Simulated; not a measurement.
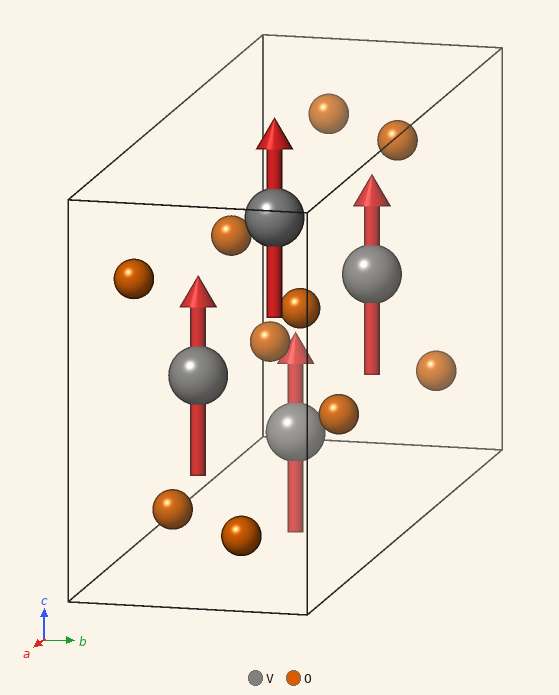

Structure drawing (spheres-only), viewed slightly off an axis. Lines trace the edges of the simulation cell. Arrows are the site magnetic moments above 0.25 μB (those induced on non-metal atoms are left out); longer means larger, and red and blue are up and down (without spin-orbit coupling the axis itself is arbitrary).

This is the state reached for VO2. The numbers come from an electronic-structure code, DFT PBE, scalar-relativistic, plane waves, PAW, using a basis cut at 420 eV, 4×12×8 k-mesh, Gaussian smearing of 0.1 eV, collinear spins.

**What is the magnetic arrangement?**

Ferromagnetic (within this cell). Site moments: 4 V +0.8 μB. The net spin moment of the whole cell is 4.0 μB, including what lies between the atoms and on sites without an arrow.

Origin of the cell: a structure as deposited in the Crystallography Open Database. The atoms were relaxed in a fixed cell with DFT PBE, scalar-relativistic, plane waves, PAW.

Run time: the PBE relaxation behind this (12 atoms in its input) took 5.9 min on 2 threads of Intel Xeon 6975P-C (Granite Rapids), with a peak memory of 1.4 GiB. The host was shared, so the time is rough. The program was a development build.
